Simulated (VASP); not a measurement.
# AgO: 7 runs along one coordinate

System: AgO (2 atoms in the cell).
Method: Kohn-Sham DFT of a periodic cell, PBE, VASP PAW PBE potentials, recommended, no spin polarisation (VASP 6.6.1).

The 7 runs differ only in the geometry, by an even scaling of the cell at fixed fractional positions. The structure derives from an entry of the Crystallography Open Database.

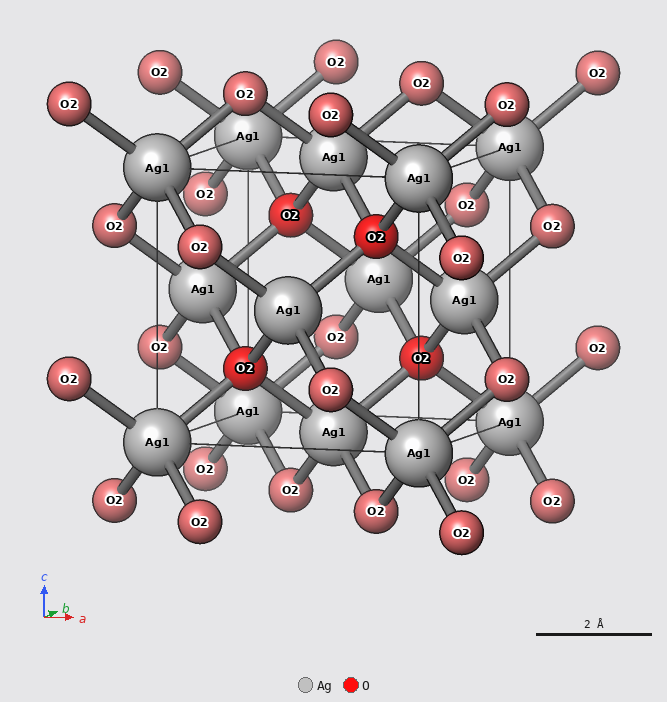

Figure 1. The structure of run 4 (ball-and-stick view of the cell 4 times as large as that of the calculation, set on its symmetry axes, seen slightly off an axis; neighbours outside the cell are drawn fainter; atoms are numbered from 1 in the order of the input).

**INCAR of run 4**
```
SYSTEM = AgO
  ALGO = Normal
  EDIFF = 1E-7
  ENCUT = 520
  GGA = PE
  ISIF = 2
  ISMEAR = -1
  LASPH = .TRUE.
  LCHARG = .FALSE.
  LREAL = .FALSE.
  LWAVE = .FALSE.
  NBANDS = 16
  NELM = 80
  PREC = Accurate
  SIGMA = 0.05
```

**KPOINTS of run 4**
```
k-points
0
G
  10 10 10
  0 0 0
```

**POSCAR of run 4**
```
AgO
1.0
    0.0000000000      2.4080000000      2.4080000000
    2.4080000000      0.0000000000      2.4080000000
    2.4080000000      2.4080000000      0.0000000000
Ag O
1 1
Direct
    0.0000000000      0.0000000000      0.0000000000
    0.7500000000      0.7500000000      0.7500000000
```

Command:
```bash
cat potpaw_PBE.64/Ag/POTCAR potpaw_PBE.64/O/POTCAR > POTCAR
mpirun -np 1 vasp_std > vasp.out
```

Run 6 has the same physical settings and fractional positions; its lattice vectors (Å) are:
```
   0.000000    2.439688    2.439688
   2.439688    0.000000    2.439688
   2.439688    2.439688    0.000000
```

**Results, with one run withheld**

| run | volume per atom (Å³) | free energy per atom, from the lowest run given (meV) | pressure (GPa) |
| --- | --- | --- | --- |
| 1 | 13.125 | 194.46 | 30.10 |
| 2 | 13.404 | 145.69 | 25.58 |
| 3 | 13.683 | 104.43 | 21.52 |
| 4 | 13.963 | 69.87 | 17.87 |
| 5 | 14.242 | 41.33 | 14.60 |
| 6 | 14.521 | ? | ? |
| 7 | 14.800 | 0.00 | 9.00 |

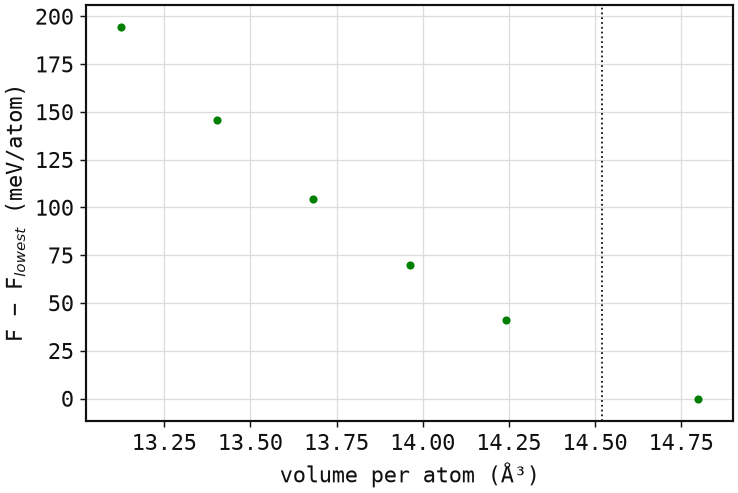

Figure 2. Free energy per atom of the runs given; the dotted line marks run 6.

Estimate the energy of run 6 from the others.

A cubic polynomial in V^(−2/3) (the Birch–Murnaghan form), fitted to the 6 runs given, misses them by at most 0.04 meV per atom. With x = V^(−2/3) − 0.17338 Å⁻², it reads F = 82.834 + 14527 x + 4.7466e+05 x² + 1.6002e+06 x³ (meV per atom). At run 6 it gives 18.27 meV per atom, and the run itself gives 18.23. The slope of the fit gives a pressure −dF/dV of 11.82 GPa there, and the run prints 11.65 GPa. The two needn't agree exactly: the fit is approximate, and the printed stress carries an error of its own. The fit has no minimum inside this range.

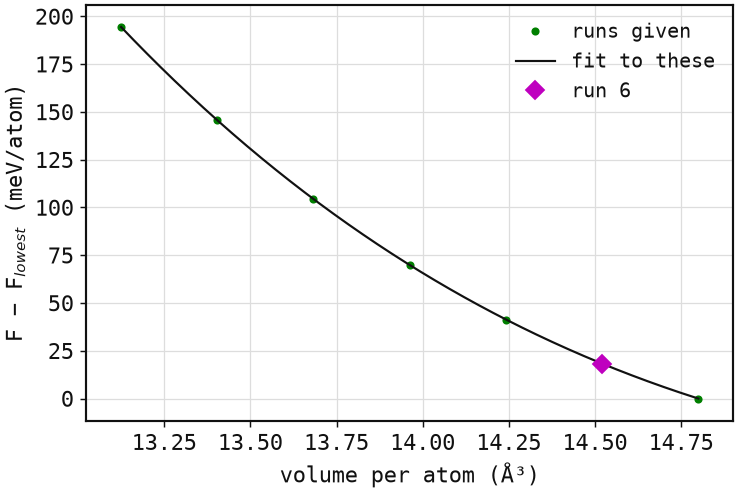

Figure 3. The fit and the withheld run.

**OSZICAR and lines of OUTCAR (run 6)**
```
N       E                     dE             d eps       ncg     rms          rms(c)
DAV:   1     0.925788232839E+02    0.92579E+02   -0.83877E+03  1528   0.981E+02
DAV:   2    -0.664276716003E+01   -0.99222E+02   -0.90371E+02  1760   0.243E+02
DAV:   3    -0.928987612410E+01   -0.26471E+01   -0.26382E+01  1920   0.415E+01
DAV:   4    -0.930042665584E+01   -0.10551E-01   -0.10550E-01  1752   0.275E+00
DAV:   5    -0.930051260058E+01   -0.85945E-04   -0.85945E-04  1928   0.247E-01    0.141E+01
DAV:   6    -0.763108351459E+01    0.16694E+01   -0.89341E+00  1696   0.374E+01    0.120E+01
DAV:   7    -0.720815420144E+01    0.42293E+00   -0.14863E+00  1576   0.159E+01    0.673E+00
DAV:   8    -0.720595694169E+01    0.21973E-02   -0.27914E-01  1688   0.429E+00    0.797E-01
DAV:   9    -0.719778837324E+01    0.81686E-02   -0.11631E-02  1736   0.115E+00    0.322E-01
DAV:  10    -0.719725757254E+01    0.53080E-03   -0.36507E-03  1648   0.505E-01    0.112E-01
DAV:  11    -0.719729369945E+01   -0.36127E-04   -0.29065E-04  1728   0.192E-01    0.646E-02
DAV:  12    -0.719727213554E+01    0.21564E-04   -0.70011E-05  1720   0.120E-01    0.759E-03
DAV:  13    -0.719727196965E+01    0.16589E-06   -0.37591E-06  1776   0.169E-02    0.337E-03
DAV:  14    -0.719727208404E+01   -0.11439E-06   -0.27448E-07  1672   0.423E-03    0.161E-03
DAV:  15    -0.719727203776E+01    0.46277E-07   -0.24366E-08  1368   0.142E-03
   1 F= -.71972720E+01 E0= -.71873331E+01  d E =-.198778E-01
[... from OUTCAR:]
  free energy    TOTEN  =        -7.19727204 eV
  energy without entropy =       -7.17739422  energy(sigma->0) =       -7.18733313
 E-fermi :   4.4631     XC(G=0): -10.7857     alpha+bet :-10.4819
  free  energy   TOTEN  =        -7.1972720378 eV
  energy  without entropy=       -7.1773942214  energy(sigma->0) =       -7.18733313
```

Notes: The cell holds an odd number of electrons but the run has no spin polarisation.

Wall times with 2 atoms in the input: PBE single point, 21 s; PBE equation of state (6 runs), 24 to 36 s each. They ran on one MPI rank of Intel Xeon Platinum 8488C (Sapphire Rapids). The times give a sense of scale, and aren't a controlled comparison. The hosts were shared with other jobs, which can slow a run.
